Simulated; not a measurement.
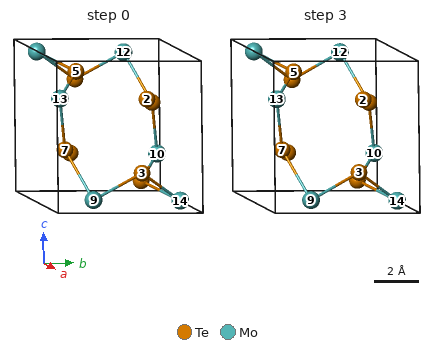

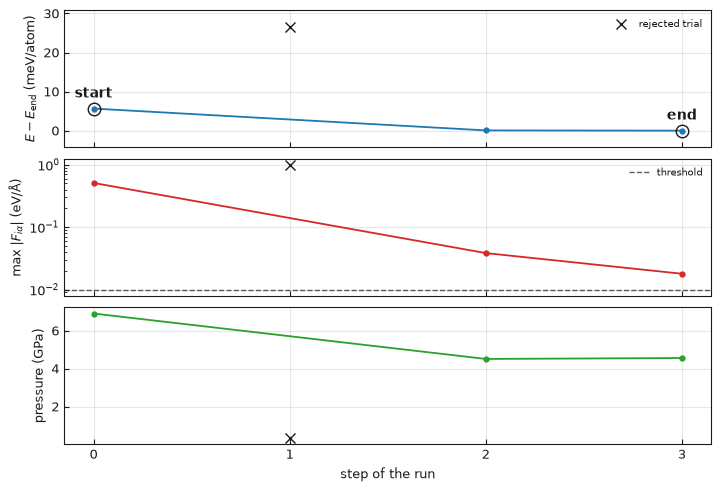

First and last geometry of a relaxation of a crystal of Te4Mo3 (set up in R-3), with the history of the run. A ball-and-stick model of the cell of the calculation, seen slightly off an axis.

Case: volume × 0.91, shape and atoms relaxed.

These are results of an electronic-structure code, DFT r2SCAN, scalar-relativistic, plane waves, PAW, not measurements.

Input file:
```yaml
crystal:
  lattice:
    - [5.0326872586, 2.9056233435, 3.8367536575]
    - [-5.0326872586, 2.9056233435, 3.8367536575]
    - [0.0, -5.811246687, 3.8367536574]
  atoms:
    - { symbol: Te, position: [0.2927013587, 0.2927013587, 0.2927013587] }
    - { symbol: Te, position: [0.7072986413, 0.7072986413, 0.7072986413] }
    - { symbol: Te, position: [0.8776284697, 0.6175026734, 0.2452589323] }
    - { symbol: Te, position: [0.2452589323, 0.8776284697, 0.6175026734] }
    - { symbol: Te, position: [0.6175026734, 0.2452589323, 0.8776284697] }
    - { symbol: Te, position: [0.1223715303, 0.3824973266, 0.7547410677] }
    - { symbol: Te, position: [0.7547410677, 0.1223715303, 0.3824973266] }
    - { symbol: Te, position: [0.3824973266, 0.7547410677, 0.1223715303] }
    - { symbol: Mo, position: [0.9558759527, 0.2566971246, 0.0811743505] }
    - { symbol: Mo, position: [0.0811743505, 0.9558759527, 0.2566971246] }
    - { symbol: Mo, position: [0.2566971246, 0.0811743505, 0.9558759527] }
    - { symbol: Mo, position: [0.0441240473, 0.7433028754, 0.9188256495] }
    - { symbol: Mo, position: [0.9188256495, 0.0441240473, 0.7433028754] }
    - { symbol: Mo, position: [0.7433028754, 0.9188256495, 0.0441240473] }
basis:
  ecutwfc: 500
kpoints:
  mp_grid: { grid: [6, 6, 6] }
hamiltonian:
  xc: r2scan
scf:
  occupations: { method: gaussian, width: 0.1 }
output:
  forces: true
  stress: true
  eigenvalues: true
relax:
  adjacent_minimum: "off"
  f_tol: 0.01
  max_steps: 30
  cell: { stress_tol: 0.1, fix: [volume] }
```

Launched with:
```bash
dft run input.yaml --threads 4 --pin off --max-ram 10240MiB --backend cpu --events-out ev --progress --plain --runs-dir out
```

Did the run converge, and what did it change?

Answer. The run was cut off at its time limit before it had confirmed the relaxation, so the last structure need not be the relaxed one. After 2 accepted moves (3 points after the start) the energy has fallen by 5.7 meV per atom. Largest force component: 0.51 eV/Å at the start, 0.018 eV/Å at the end. Pressure: 6.90 GPa at the start and 4.56 GPa at the end. The line search rejected the trial step at point 1 of the run, counted from 0. The largest moves, 0.039 Å, are those of Te1 and Te2. Te2 goes along [−1 −1 −1]. Largest moves by element: Te 0.039 Å, Mo 0.026 Å. The cell stays as it was. Some distances before and after: Mo10–Mo12 2.719 → 2.756 Å, Te1–Mo10 2.709 → 2.735 Å, Mo10–Mo11 2.634 → 2.659 Å, Te3–Mo14 2.750 → 2.773 Å. The space group stays R-3 (No. 148). Cost: 4.5 min on 4 threads of Oxide Virtual Turin-like Processor (Zen 5), on a shared host, peak memory 2.9 GiB.

```tsv
step	E − E(0), meV/atom	largest force component, eV/Å	pressure, GPa	note
0	0.00	0.5099	6.90	
1	20.92	0.9892	0.34	rejected
2	-5.59	0.0384	4.51	
3	-5.66	0.0179	4.56
```
